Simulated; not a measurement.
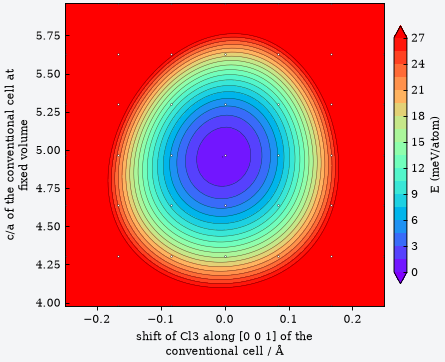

KNaCl2 (R-3m, No. 166; 4 atoms in the cell). The energy is mapped over a free internal coordinate and the cell. The first coordinate is: shift of Cl3 along [0 0 1] of the conventional cell, Cartesian (0 0 1), its symmetry partners moved as symmetry demands (measured in the relaxed cell); the second: c/a of the conventional cell at fixed volume. Nothing is relaxed (all other coordinates fixed). Grid: 7 × 7 points. Points are written as (first, second). Energies: meV/atom, counted from the lowest grid point. These are results of DFT PBEsol, scalar-relativistic, plane waves, PAW, not measurements. Settings: cutoff 520 eV, k-mesh 6×6×6, fermi-dirac smearing 0.35 eV, no spin polarisation.

Drawn: filled contours, dots at the grid points, one colour for all values above the top of the scale. Between grid points the surface is interpolated.

Estimate the position of the minimum and the force constants in these coordinates.

Answer. The interpolated minimum is at the first coordinate ≈ −0.001 Å, the second coordinate ≈ 4.957. The curvatures there are about 6.8 eV/Å² and 0.32 eV, with a cross term of about −0.1 eV/Å (per cell of 4 atoms). Round the minimum the two coordinates are weakly coupled (coupling −0.07 in units of the two stiffnesses).

Cost: the run behind this (4 atoms in its input) took 4.7 min of wall time on one thread of Arm Neoverse V1. Command: `dft run input.yaml --threads 1 --pin off --max-ram 2048MiB --backend cpu --events-out ev --progress --plain --runs-dir out`. The host was shared, and the program was a development build.
